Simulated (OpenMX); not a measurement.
# YHSe (P-6m2) in OpenMX: equation of state, part 2 of 2

OpenMX 3.8.5.

## (4) Single point, PBE, 16.01 Å³/atom (volume scaled by 0.96)

File YHSe.dat:

```
System.CurrrentDirectory             ./
System.Name                          YHSe
DATA.PATH                            ./DFT_DATA13
level.of.stdout                      1
level.of.fileout                     0
Species.Number                       3
<Definition.of.Atomic.Species
  Y   Y8.0-s3p2d2            Y_PBE13
  Se  Se7.0-s3p2d2           Se_PBE13
  H   H6.0-s2p1              H_PBE13
Definition.of.Atomic.Species>

Atoms.Number                         3
Atoms.SpeciesAndCoordinates.Unit     FRAC
<Atoms.SpeciesAndCoordinates
    1  Y     0.0000000000    0.0000000000    0.0000000000   5.500  5.500
    2  Se    0.6666666667    0.3333333333    0.5000000000   3.000  3.000
    3  H     0.3333333333    0.6666666667    0.0000000000   0.500  0.500
Atoms.SpeciesAndCoordinates>

Atoms.UnitVectors.Unit               Ang
<Atoms.UnitVectors
     3.7890204948    0.0000000000    0.0000000000
    -1.8945102474    3.2813880040    0.0000000000
     0.0000000000    0.0000000000    3.8626302410
Atoms.UnitVectors>

scf.XcType                           GGA-PBE
scf.SpinPolarization                 off
scf.ElectronicTemperature            580.226
scf.maxIter                          100
scf.EigenvalueSolver                 band
scf.Kgrid                            9 9 7
scf.Mixing.Type                      rmm-diisk
scf.Init.Mixing.Weight               0.05
scf.Min.Mixing.Weight                0.001
scf.Max.Mixing.Weight                0.3
scf.Mixing.History                   25
scf.Mixing.StartPulay                8
scf.criterion                        1.0e-8
MD.Type                              nomd
scf.Ngrid                            40 40 48
scf.energycutoff                     400.0
```

The run is started by

```bash
> openmx YHSe.dat -nt 1 > YHSe.std
```

Run time: 1.8 min. Hardware: 1 thread of Arm Neoverse V1, shared host; peak memory 1 GiB.

The run converged. Its results:

```yaml
Free_energy: -1364.0980 eV
Band_gap_on_the_k_mesh: 1.56 eV, indirect (least direct gap 1.74 eV)
Mulliken_charges: Y +1.00; Se -0.69; H -0.31 e
```

Caveat: Mulliken charges move with the basis; an odd mesh through Γ misses points on the zone boundary, where band edges often lie; the basis of atomic orbitals isn't converged, which shifts pressures, moduli and gaps.

## (5) Single point, PBE, 17.34 Å³/atom (volume scaled by 1.04)

YHSe.dat, as its differences from that of step 4:

```diff
@@ -22,5 +22,5 @@
 <Atoms.UnitVectors
-     3.7890204948    0.0000000000    0.0000000000
-    -1.8945102474    3.2813880040    0.0000000000
-     0.0000000000    0.0000000000    3.8626302410
+     3.8914757023    0.0000000000    0.0000000000
+    -1.9457378511    3.3701168164    0.0000000000
+     0.0000000000    0.0000000000    3.9670758578
 Atoms.UnitVectors>
```

The run is started by

```bash
> openmx YHSe.dat -nt 1 > YHSe.std
```

It took 1.7 min on 1 thread of Arm Neoverse V1, shared host; peak memory 0.95 GiB.

Results (log left out):

```
Free energy            : -1364.1165 eV
Band gap on the k mesh : 1.55 eV, indirect (least direct gap 1.76 eV)
Mulliken charges       : Y +0.94; Se -0.62; H -0.32 e
```

Caveat: Mulliken charges move with the basis; an odd mesh through Γ misses points on the zone boundary, where band edges often lie; the basis of atomic orbitals isn't converged, which shifts pressures, moduli and gaps.

## (6) Single point, PBE, 15.67 Å³/atom (volume scaled by 0.94)

YHSe.dat, as its differences from that of step 5:

```diff
@@ -22,5 +22,5 @@
 <Atoms.UnitVectors
-     3.8914757023    0.0000000000    0.0000000000
-    -1.9457378511    3.3701168164    0.0000000000
-     0.0000000000    0.0000000000    3.9670758578
+     3.7625229811    0.0000000000    0.0000000000
+    -1.8812614905    3.2584404839    0.0000000000
+     0.0000000000    0.0000000000    3.8356179570
 Atoms.UnitVectors>
```

Potentials or basis: OpenMX 2013 PBE set, Y8.0-s3p2d2, Se7.0-s3p2d2, H6.0-s2p1, fixed grid of 40 × 40 × 48 points.

The run is started by

```bash
> openmx YHSe.dat -nt 1 > YHSe.std
```

It took 1.9 min on 1 thread of Arm Neoverse V1, shared host; peak memory 1 GiB.

It converged, with:

```yaml
Free_energy: -1364.0636 eV
Largest_force: 0.003 eV/Å
Band_gap_on_the_k_mesh: 1.56 eV, indirect (least direct gap 1.72 eV)
Mulliken_charges: Y +1.02; Se -0.70; H -0.31 e
```

Caveat: Mulliken charges move with the basis; an odd mesh through Γ misses points on the zone boundary, where band edges often lie; the basis of atomic orbitals isn't converged, which shifts pressures, moduli and gaps.

## (7) Single point, PBE, 17.68 Å³/atom (volume scaled by 1.06)

YHSe.dat, as its differences from that of step 6:

```diff
@@ -22,5 +22,5 @@
 <Atoms.UnitVectors
-     3.7625229811    0.0000000000    0.0000000000
-    -1.8812614905    3.2584404839    0.0000000000
-     0.0000000000    0.0000000000    3.8356179570
+     3.9162628400    0.0000000000    0.0000000000
+    -1.9581314200    3.3915831074    0.0000000000
+     0.0000000000    0.0000000000    3.9923445382
 Atoms.UnitVectors>
```

The run is started by

```bash
> openmx YHSe.dat -nt 1 > YHSe.std
```

Run time: 1.7 min. Hardware: 1 thread of Arm Neoverse V1, shared host; peak memory 0.94 GiB.

It converged, with:

```
Free energy            : -1364.0970 eV
Band gap on the k mesh : 1.54 eV, indirect (least direct gap 1.77 eV)
Mulliken charges       : Y +0.93; Se -0.60; H -0.32 e
```

Caveat: Mulliken charges move with the basis; an odd mesh through Γ misses points on the zone boundary, where band edges often lie; the basis of atomic orbitals isn't converged, which shifts pressures, moduli and gaps.

## (8) Equation of state, PBE

Potentials or basis: OpenMX 2013 PBE set, Y8.0-s3p2d2, Se7.0-s3p2d2, H6.0-s2p1, fixed grid of 40 × 40 × 48 points.

No new run: the results of the series are fitted here.

What came out:

| Quantity | Value |
| --- | --- |
| Equilibrium volume | 16.80 Å³/atom |
| Bulk modulus at fixed shape and positions | 83 GPa |
| Pressure derivative of the bulk modulus | 4.2 |

Energy against volume, from the lowest point:
```csv
volume (Å³/atom),energy (meV/atom)
15.675,21.70
16.008,10.24
16.342,3.16
16.675,0.00
17.009,0.41
17.342,4.06
17.676,10.57
```

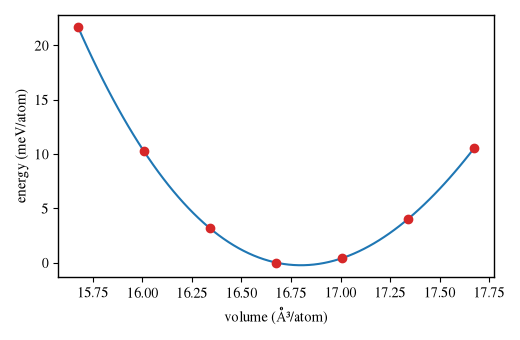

The points and the Birch-Murnaghan fit.

Caveat: volumes in these bases differ from converged ones by about 1 %, for some elements by several; the cell was scaled at fixed shape and fractional positions, which overstates the stiffness of a crystal with free parameters, most of all of layers and chains; the basis of atomic orbitals isn't converged, which shifts pressures, moduli and gaps.
